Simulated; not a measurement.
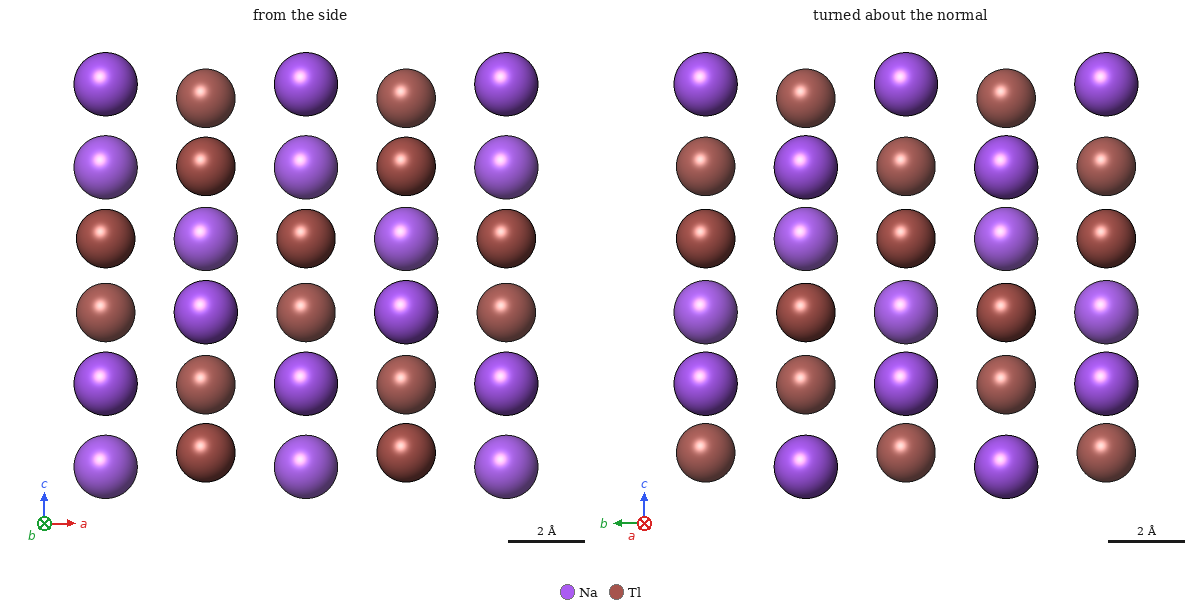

A spheres-only picture of a periodic slab, seen from the side and turned about the normal. The surface normal points up in side views; the vacuum is left out. 2×2 cells are drawn in the plane, with atoms at the edges repeated.

The cell holds 6 Na, 6 Tl. The slab was cut from bulk NaTl (Fd-3m).

What is the thickness of the slab?

Answer. About 10 Å from the lowest to the highest atom.

Which lattice plane is parallel to the surface?

Answer. (1 0 0).

Computational set-up: DFT PBEsol, scalar-relativistic, plane waves, PAW, plane-wave cutoff 420 eV, a 7×7×1 mesh of k-points, Gaussian smearing of 0.1 eV, no spin polarisation.

Predict the work functions of both surfaces.

Answer. 3.01 eV on both faces.

Provenance: a structure based on an entry of the Crystallography Open Database, from which, or from its relaxed cell, a slab was cut. The atoms were relaxed in a fixed cell with DFT PBEsol, scalar-relativistic, plane waves, PAW.

The PBEsol relaxation behind this (12 atoms in its input) needed 94 s on 4 threads of Intel Xeon Platinum 8259CL (Skylake/Cascade Lake), with a peak memory of 1.8 GiB. The host was shared, so the time is rough. The program was a development build.
